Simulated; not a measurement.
## Electronic structure of Co3W in real space

```yaml
crystal:
  lattice:
    - [5.10865, 0.00000, 0.00000]
    - [-2.55433, 4.42422, 0.00000]
    - [0.00000, 0.00000, 4.09582]
  atoms:
    - { symbol: Co, position: [0.83785, 0.67571, 0.25000] }
    - { symbol: Co, position: [0.16215, 0.83785, 0.75000] }
    - { symbol: Co, position: [0.32429, 0.16215, 0.25000] }
    - { symbol: Co, position: [0.16215, 0.32429, 0.75000] }
    - { symbol: Co, position: [0.83785, 0.16215, 0.25000] }
    - { symbol: Co, position: [0.67571, 0.83785, 0.75000] }
    - { symbol: W, position: [0.33333, 0.66667, 0.25000] }
    - { symbol: W, position: [0.66667, 0.33333, 0.75000] }
```

Space group P6₃/mmc; a structure generated by program, which may or may not match a known phase; spin-polarised.

These are results of DFT PBE, scalar-relativistic, plane waves, PAW, not measurements.

Core electrons are frozen (PAW), and the valence fields are smoothed inside the atomic spheres.

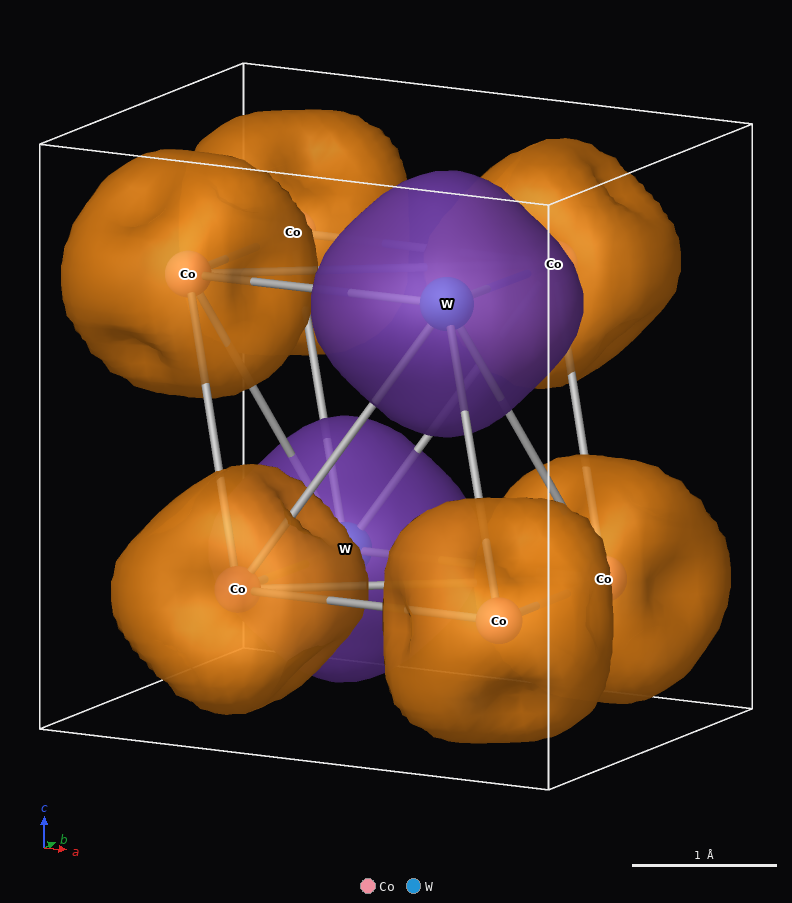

Figure 1. Isosurfaces of the spin density (up minus down) at +0.02 (orange) and −0.02 e/Å³ (purple), seen slightly off an axis. Sticks mark near contacts.

Question: Where is the spin, and how is it ordered?

Answer: The spin density sits on Co: +0.4 μB (×6) in one cell of 8 atoms, with smaller moments on other sites: W (up to −0.13 μB): parallel moments on the main sites in this solution. The cell of the calculation (8 atoms) carries 1.8 μB of net spin moment.

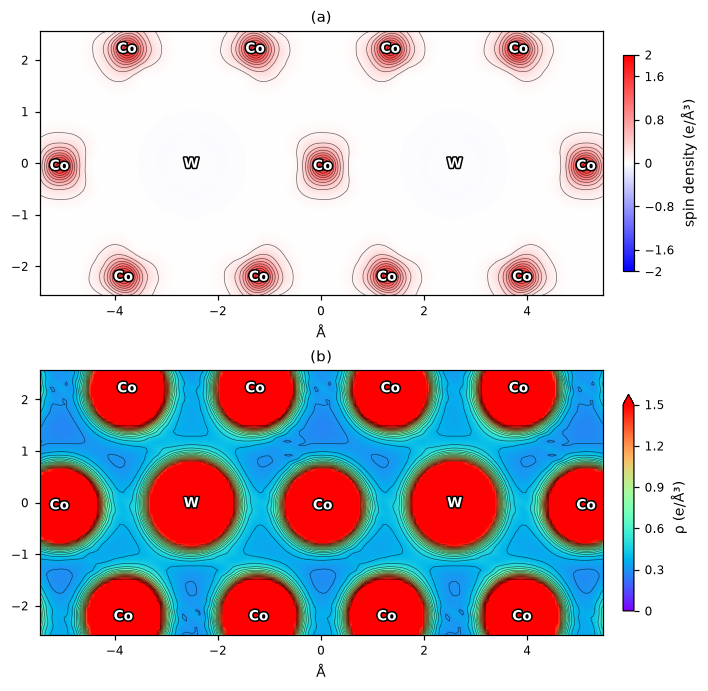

Figure 2. (a) spin density (up minus down); (b) valence charge density (pseudo) on the (001) plane of the conventional cell.

Question: What do the fields say about this system?

Answer: The plane passes through Co and W nuclei. Co–Co (2.49 Å): ρ at the midpoint is about 0.37 e/Å³. Co–W (2.55 Å): the density is about 0.41 e/Å³ at the midpoint. Co–Co (2.62 Å): ρ at the midpoint is about 0.31 e/Å³. Between the atoms the lowest density in this plane is 0.27 e/Å³.

Question: Does the calculation give a band gap?

Answer: It has no gap at the Fermi level in this calculation.

Question: Which way does charge flow, and how much by Bader's partition?

Answer: Electrons move from W towards Co. Bader charges: Co −0.24 and W +0.71 e.

Timing: the run behind this (8 atoms in its input, 3 SCF iterations) needed 8.6 min (wall time) on one thread of Arm Neoverse V1, with a peak memory of 1.4 GiB. The command was `dft run input.yaml --threads 1 --pin off --max-ram 2560MiB --backend cpu --events-out ev --progress --plain --runs-dir out`. The host was shared, and the program was a development build.
